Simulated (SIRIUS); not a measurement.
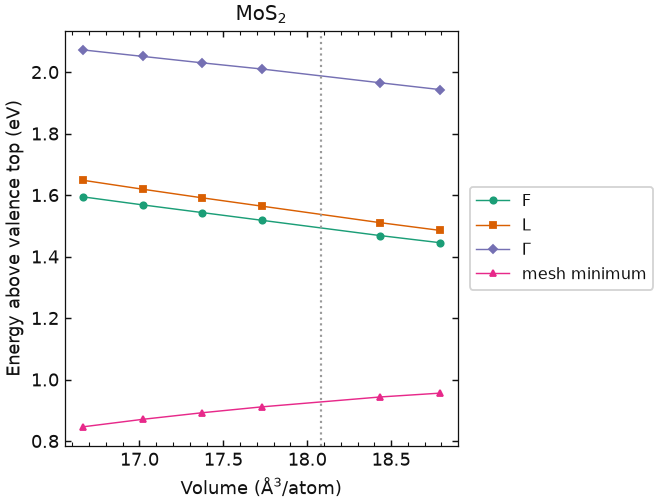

Lowest conduction level at each named k point, counted from the valence-band top at Z, and the lowest one over the whole k mesh (the mesh minimum, which lies off these points). In reduced coordinates of the cell that was run, F is (0.5, 0.5, 0), L is (0.5, 0, 0) and Z is (0.5, 0.5, 0.5). One run is left out (dotted line).

System: MoS₂, space group R3m, 3 atoms in the primitive cell. The cell is scaled at fixed shape and fractional positions. At 17.73 Å³/atom, a = 3.160 Å, c = 18.450 Å (hexagonal axes). Computed with SIRIUS: PBEsol, all-electron FP-LAPW, no spin polarisation, no spin-orbit coupling, 10×10×10 k mesh, Fermi-Dirac smearing of 0.05 eV.

```
       volume  F (eV)  L (eV)  Γ (eV)  mesh minimum (eV)
16.66 Å³/atom    1.59    1.65    2.07               0.85
17.02 Å³/atom    1.57    1.62    2.05               0.87
17.37 Å³/atom    1.54    1.59    2.03               0.89
17.73 Å³/atom    1.52    1.56    2.01               0.91
18.44 Å³/atom    1.47    1.51    1.96               0.94
18.79 Å³/atom    1.44    1.48    1.94               0.96
```

Q: Fill in the row for 18.08 Å³/atom.

A: Fits through the other points against the logarithm of the volume give 1.49 eV at F, 1.54 eV at L, 1.99 eV at Γ and 0.92 eV at the mesh minimum (straight lines). The run itself gives 1.49, 1.54, 1.99 and 0.93 eV, within 0.01 eV of the estimates.

Q: What are the deformation potentials dE/d ln V?

A: Straight lines against ln V have slopes of −1.2 eV at F, −1.4 eV at L, −1.1 eV at Γ and +0.9 eV at the mesh minimum.

Spin-orbit coupling is left out, which matters for Mo. LDA, GGA and most meta-GGA functionals understate gaps.

Wall time of the runs with 3 atoms in the input: PBEsol equation of state (6 runs), 2.4 to 3 min each; PBEsol single point, 2.7 min. They ran on one thread of Intel Xeon 6975P-C (Granite Rapids). The times give a sense of scale, and aren't a controlled comparison. The hosts were shared with other jobs, which can slow a run.
